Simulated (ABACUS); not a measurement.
Geometry relaxation, with input and output: CdSnAs2 (part 2 of 4)

CdSnAs2 (I-42d, 8 atoms in the cell); Kohn-Sham DFT of a periodic cell, PBEsol, GBRV ultrasoft 1.5 PBE, no spin polarisation (ABACUS 3.10.1); cutoff 544.23 eV, 5×5×5 k-mesh, fermi-dirac of 0.05 eV. The structure derives from a Materials Project entry.

Geometry of the input (Å; fractional positions):
```
-3.0730  3.0730  6.0212
3.0730  -3.0730  6.0212
3.0730  3.0730  -6.0212
Sn 0.5000  0.5000  0.0000
Sn 0.2500  0.7500  0.5000
Cd 0.7500  0.2500  0.5000
Cd 0.0000  0.0000  0.0000
As 0.8750  0.3796  0.0046
As 0.1296  0.1250  0.5046
As 0.3750  0.8704  0.9954
As 0.6204  0.6250  0.4954
```

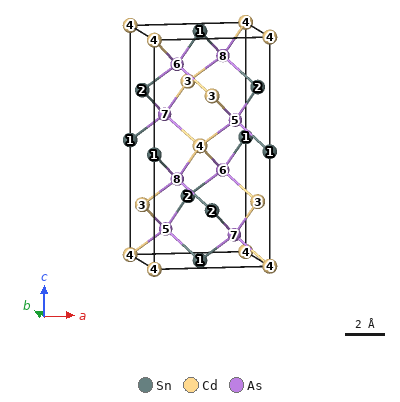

Fig. 1: The starting structure (ball-and-stick view of the cell 2 times as large as that of the calculation, set on its symmetry axes, seen slightly off an axis; atoms are numbered from 1 in the order of the input). An atom can appear more than once, as a periodic image.

What the program printed, continued:
```
 PW ALGORITHM --------------- ION=   1  ELEC=   5--------------------------------

 Density error is 5.25450346655e-05
                          Error Threshold = 5.95748324533e-07
----------------------------------------------------------
     Energy           Rydberg                 eV
----------------------------------------------------------
 E_KohnSham     -706.1913683653      -9608.2264881855
 E_Harris       -706.2118078499      -9608.5045816402
 E_Fermi        0.4608874569         6.2706955500
----------------------------------------------------------

 PW ALGORITHM --------------- ION=   1  ELEC=   6--------------------------------

 Density error is 1.29048017459e-06
                          Error Threshold = 7.29792148132e-08
----------------------------------------------------------
     Energy           Rydberg                 eV
----------------------------------------------------------
 E_KohnSham     -706.1913822363      -9608.2266769093
 E_Harris       -706.1918569513      -9608.2331357392
 E_Fermi        0.4607303352         6.2685577996
----------------------------------------------------------

 PW ALGORITHM --------------- ION=   1  ELEC=   7--------------------------------

 Density error is 1.15103107524e-07
                          Error Threshold = 1.79233357582e-09
----------------------------------------------------------
     Energy           Rydberg                 eV
----------------------------------------------------------
 E_KohnSham     -706.1913837285      -9608.2266972124
 E_Harris       -706.1885410953      -9608.1880212032
 E_Fermi        0.4607403775         6.2686944324
----------------------------------------------------------

 PW ALGORITHM --------------- ION=   1  ELEC=   8--------------------------------

 Density error is 3.10216883388e-09
                          Error Threshold = 1.59865427117e-10
----------------------------------------------------------
     Energy           Rydberg                 eV
----------------------------------------------------------
 E_KohnSham     -706.1913837685      -9608.2266977559
 E_KS(sigma->0) -706.1913170427      -9608.2257899047
 E_Harris       -706.1912560908      -9608.2249606123
 E_band         -22.3227435936       -303.7165078664
 E_one_elec     -238.6704459127      -3247.2780086131
 E_Hartree      165.6772189733       2254.1542068309
 E_xc           -287.9499835321      -3917.7605150424
 E_Ewald        -345.2480398454      -4697.3405652289
 E_entropy(-TS) -0.0001334516        -0.0018157025
 E_descf        0.0000000000         0.0000000000
 E_exx          0.0000000000         0.0000000000
 E_Fermi        0.4607528393         6.2688639840
----------------------------------------------------------

 charge density convergence is achieved
 final etot is -9608.2266978 eV
 EFERMI = 6.268863984 eV

 STATE ENERGY(eV) AND OCCUPATIONS    NSPIN == 1
[... levels at 5 further k points ...]

------------------------------------------------------------------------------------------
 TOTAL-FORCE (eV/Angstrom)
------------------------------------------------------------------------------------------
                       Sn1         0.0000000000         0.0000000000         0.0000000000
                       Sn2         0.0000000000         0.0000000000         0.0000000000
                       Cd1         0.0000000000         0.0000000000         0.0000000000
                       Cd2         0.0000000000         0.0000000000         0.0000000000
                       As1        -0.1459850519         0.0000000000         0.0000000000
                       As2         0.0000000000        -0.1459850519         0.0000000000
                       As3         0.1459850519         0.0000000000         0.0000000000
                       As4         0.0000000000         0.1459850519         0.0000000000
------------------------------------------------------------------------------------------

----------------------------------------------------------------
 TOTAL-STRESS (KBAR)
----------------------------------------------------------------
        -6.7846416536        -0.0000000000         0.0000000000
        -0.0000000000        -6.7846416536        -0.0000000000
         0.0000000000         0.0000000000        -6.5145321822
----------------------------------------------------------------
 TOTAL-PRESSURE: -6.694605 KBAR

 Largest gradient in force is 0.145985 eV/A.
 Threshold is 0.005000 eV/A.

 Largest gradient in stress is 6.694605 kbar.
 Threshold is 0.200000 kbar.

 Relaxation is not converged yet!
DIRECT COORDINATES
    atom                   x                   y                   z     mag                  vx                  vy                  vz
taud_Sn1            0.5000000000        0.5000000000        0.0000000000  0.0000        0.0000000000        0.0000000000        0.0000000000
taud_Sn2            0.2500000000        0.7500000000        0.5000000000  0.0000        0.0000000000        0.0000000000        0.0000000000
taud_Cd1            0.7500000000        0.2500000000        0.5000000000  0.0000        0.0000000000        0.0000000000        0.0000000000
taud_Cd2            0.0000000000        0.0000000000        0.0000000000  0.0000        0.0000000000        0.0000000000        0.0000000000
taud_As1            0.8750000000        0.3784537842        0.0034537842  0.0000        0.0000000000        0.0000000000        0.0000000000
taud_As2            0.1284537842        0.1250000000        0.5034537842  0.0000        0.0000000000        0.0000000000        0.0000000000
taud_As3            0.3750000000        0.8715462158        0.9965462158  0.0000        0.0000000000        0.0000000000        0.0000000000
taud_As4            0.6215462158        0.6250000000        0.4965462158  0.0000        0.0000000000        0.0000000000        0.0000000000

                          Volume (Bohr^3) = 1507.693249
                             Volume (A^3) = 223.416822

 Lattice vectors: (Cartesian coordinate: in unit of a_0)
            -3.054792           +3.054792           +5.985400
            +3.054792           -3.054792           +5.985400
            +3.054792           +3.054792           -5.985400
 Reciprocal vectors: (Cartesian coordinate: in unit of 2 pi/a_0)
            +0.000000           +0.163677           +0.083537
            +0.163677           +0.000000           +0.083537
            +0.163677           +0.163677           +0.000000

 -------------------------------------------
 STEP OF RELAXATION : 2
 -------------------------------------------

[... set-up of the moved cell ...]

 PW ALGORITHM --------------- ION=   2  ELEC=   1--------------------------------
 Notice: Threshold on eigenvalues was too large.
 hsover_error=0.720000 > DRHO=0.000288
 Origin diag ethr = 0.010000
 New diag ethr = 0.000000

 Density error is 0.000107471907
                          Error Threshold = 0.000000399898
----------------------------------------------------------
     Energy           Rydberg                 eV
----------------------------------------------------------
 E_KohnSham     -706.1920146798      -9608.2352817447
 E_Harris       -706.1660147917      -9607.8815351192
 E_Fermi        0.4763668444         6.4813034222
----------------------------------------------------------

[... 3 further cycles ...]
 PW ALGORITHM --------------- ION=   2  ELEC=   5--------------------------------

 Density error is 0.000000002632
                          Error Threshold = 0.000000000061
----------------------------------------------------------
     Energy           Rydberg                 eV
----------------------------------------------------------
 E_KohnSham     -706.1920382636      -9608.2356026193
 E_KS(sigma->0) -706.1919739999      -9608.2347282670
 E_Harris       -706.1917072375      -9608.2310987776
 E_band         -21.4224964743       -291.4680174356
 E_one_elec     -235.3089608065      -3201.5426574268
 E_Hartree      164.4958691047       2238.0811172859
 E_xc           -288.0266353297      -3918.8034162519
 E_Ewald        -347.3521827048      -4725.9688975220
 E_entropy(-TS) -0.0001285274        -0.0017487046
 E_descf        0.0000000000         0.0000000000
 E_exx          0.0000000000         0.0000000000
 E_Fermi        0.4769757333         6.4895877802
----------------------------------------------------------

 charge density convergence is achieved
 final etot is -9608.23560261930 eV
 EFERMI = 6.48958778023 eV

 STATE ENERGY(eV) AND OCCUPATIONS    NSPIN == 1
[... levels at 5 further k points ...]

------------------------------------------------------------------------------------------
 TOTAL-FORCE (eV/Angstrom)
------------------------------------------------------------------------------------------
                       Sn1         0.0000000000         0.0000000000         0.0000000000
                       Sn2         0.0000000000         0.0000000000         0.0000000000
                       Cd1         0.0000000000         0.0000000000         0.0000000000
                       Cd2         0.0000000000         0.0000000000         0.0000000000
                       As1        -0.1107627386         0.0000000000         0.0000000000
                       As2         0.0000000000        -0.1107627386         0.0000000000
                       As3         0.1107627386         0.0000000000         0.0000000000
                       As4         0.0000000000         0.1107627386         0.0000000000
------------------------------------------------------------------------------------------

----------------------------------------------------------------
 TOTAL-STRESS (KBAR)
----------------------------------------------------------------
         2.6023869317         0.0000000000         0.0000000000
         0.0000000000         2.6023869317         0.0000000000
        -0.0000000000        -0.0000000000         2.9845734985
----------------------------------------------------------------
 TOTAL-PRESSURE: 2.729782 KBAR

 Largest gradient in force is 0.110763 eV/A.
 Threshold is 0.005000 eV/A.

 Largest gradient in stress is 2.729782 kbar.
 Threshold is 0.200000 kbar.

 Relaxation is not converged yet!
DIRECT COORDINATES
    atom                   x                   y                   z     mag                  vx                  vy                  vz
taud_Sn1            0.5000000000        0.5000000000        0.0000000000  0.0000        0.0000000000        0.0000000000        0.0000000000
taud_Sn2            0.2500000000        0.7500000000        0.5000000000  0.0000        0.0000000000        0.0000000000        0.0000000000
taud_Cd1            0.7500000000        0.2500000000        0.5000000000  0.0000        0.0000000000        0.0000000000        0.0000000000
taud_Cd2            0.0000000000        0.0000000000        0.0000000000  0.0000        0.0000000000        0.0000000000        0.0000000000
taud_As1            0.8750000000        0.3786222975        0.0036222975  0.0000        0.0000000000        0.0000000000        0.0000000000
taud_As2            0.1286222975        0.1250000000        0.5036222975  0.0000        0.0000000000        0.0000000000        0.0000000000
taud_As3            0.3750000000        0.8713777025        0.9963777025  0.0000        0.0000000000        0.0000000000        0.0000000000
taud_As4            0.6213777025        0.6250000000        0.4963777025  0.0000        0.0000000000        0.0000000000        0.0000000000

                          Volume (Bohr^3) = 1511.508539
                             Volume (A^3) = 223.982189

 Lattice vectors: (Cartesian coordinate: in unit of a_0)
            -3.057366           +3.057366           +5.990444
            +3.057366           -3.057366           +5.990444
            +3.057366           +3.057366           -5.990444
 Reciprocal vectors: (Cartesian coordinate: in unit of 2 pi/a_0)
            +0.000000           +0.163539           +0.083466
            +0.163539           +0.000000           +0.083466
            +0.163539           +0.163539           +0.000000

 -------------------------------------------
 STEP OF RELAXATION : 3
 -------------------------------------------

[... set-up of the moved cell ...]

 PW ALGORITHM --------------- ION=   3  ELEC=   1--------------------------------
 Notice: Threshold on eigenvalues was too large.
 hsover_error=0.720000 > DRHO=0.000136
 Origin diag ethr = 0.010000
 New diag ethr = 0.000000

 Density error is 0.000138101018
                          Error Threshold = 0.000000189192
----------------------------------------------------------
     Energy           Rydberg                 eV
----------------------------------------------------------
 E_KohnSham     -706.1920279252      -9608.2354619581
 E_Harris       -706.2253596904      -9608.6889638896
 E_Fermi        0.4753604205         6.4676103218
----------------------------------------------------------

[... 3 further cycles ...]
 PW ALGORITHM --------------- ION=   3  ELEC=   5--------------------------------

 Density error is 0.000000003398
                          Error Threshold = 0.000000000052
----------------------------------------------------------
     Energy           Rydberg                 eV
----------------------------------------------------------
 E_KohnSham     -706.1920570214      -9608.2358578316
 E_KS(sigma->0) -706.1919924170      -9608.2349788434
 E_Harris       -706.1924622864      -9608.2413717448
 E_band         -21.5499624216       -293.2022806195
 E_one_elec     -235.7850705413      -3208.0204626932
 E_Hartree      164.6627004530       2240.3509742278
 E_xc           -288.0156196441      -3918.6535401608
 E_Ewald        -347.0539380801      -4721.9110712291
 E_entropy(-TS) -0.0001292088        -0.0017579763
 E_descf        0.0000000000         0.0000000000
 E_exx          0.0000000000         0.0000000000
 E_Fermi        0.4746651780         6.4581510624
----------------------------------------------------------

 charge density convergence is achieved
 final etot is -9608.23585783155 eV
 EFERMI = 6.45815106245 eV

 STATE ENERGY(eV) AND OCCUPATIONS    NSPIN == 1
[... levels at 5 further k points ...]

------------------------------------------------------------------------------------------
 TOTAL-FORCE (eV/Angstrom)
------------------------------------------------------------------------------------------
                       Sn1         0.0000000000         0.0000000000         0.0000000000
                       Sn2         0.0000000000         0.0000000000         0.0000000000
                       Cd1         0.0000000000         0.0000000000         0.0000000000
                       Cd2         0.0000000000         0.0000000000         0.0000000000
                       As1        -0.1165792268         0.0000000000         0.0000000000
                       As2         0.0000000000        -0.1165792268         0.0000000000
                       As3         0.1165792268         0.0000000000         0.0000000000
                       As4         0.0000000000         0.1165792268         0.0000000000
------------------------------------------------------------------------------------------

----------------------------------------------------------------
 TOTAL-STRESS (KBAR)
----------------------------------------------------------------
         1.2298639279        -0.0000000000         0.0000000000
        -0.0000000000         1.2298639279        -0.0000000000
        -0.0000000000         0.0000000000         1.5945475608
----------------------------------------------------------------
 TOTAL-PRESSURE: 1.351425 KBAR

 Largest gradient in force is 0.116579 eV/A.
 Threshold is 0.005000 eV/A.

 Largest gradient in stress is 1.351425 kbar.
 Threshold is 0.200000 kbar.
```

The PBEsol cell relaxation behind this (8 atoms in its input) needed 11 min of wall time on 4 MPI ranks of Intel Xeon Platinum 8488C (Sapphire Rapids). Launch command: `OMP_NUM_THREADS=1 mpirun -np 4 abacus > log`. The host was shared with other jobs.
